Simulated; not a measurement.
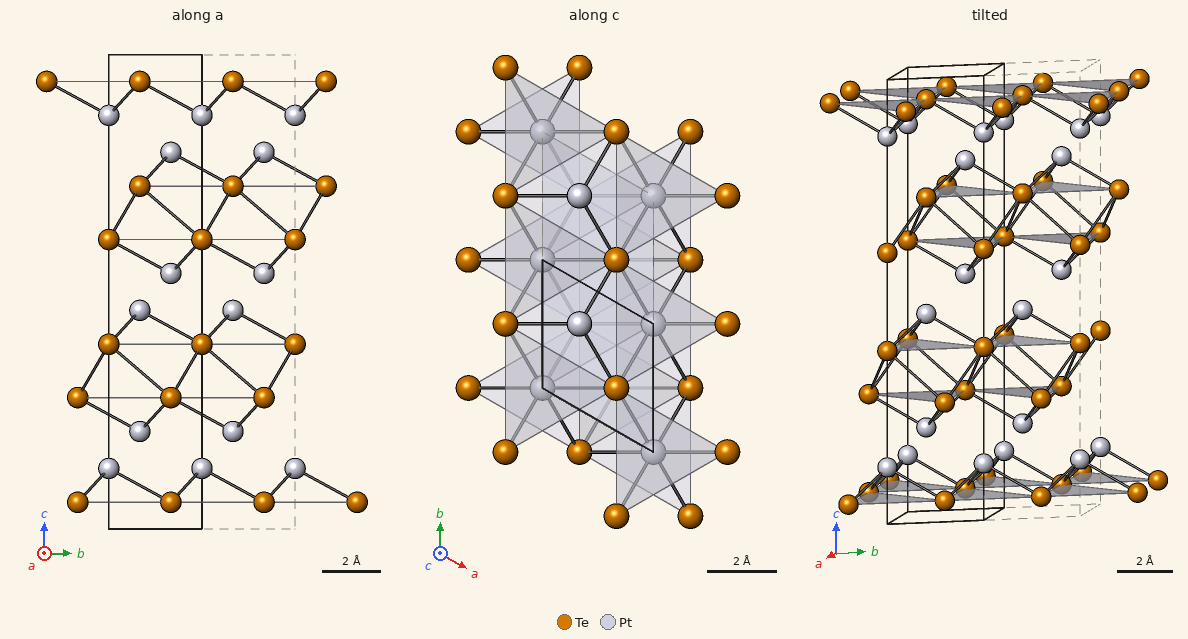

The crystal in a polyhedral representation, seen along the a axis, along the c axis and slightly off an axis. One conventional unit cell is drawn solid; the view covers 1×2×1 cells. Some atoms of the next cells are drawn as well.

Summary of the structure:

Chemical formula TePt. Symmetry: R-3m (No. 166), rhombohedral (trigonal R) lattice. Cell content 6 Te, 6 Pt; Z = 6. The numbers of neighbours within bonding distance are Te 6 and Pt 3. Some metal-metal contacts may not be counted.

The structure comes from a structure as deposited in the Crystallography Open Database. It was relaxed with DFT PBEsol, scalar-relativistic, plane waves, PAW under a constraint or pressure on the cell, so some stress remains.

At this level of theory the run's own cell isn't at rest (compressed, at 60 GPa), so its distances can differ from those at equilibrium, the more so the softer the solid.

Cost: the run behind this (4 atoms in its input) took 2.4 min (wall time) on one thread of Arm Neoverse V2, with a peak memory of 0.63 GiB. The host was shared, so the time is rough. The program was a development build.
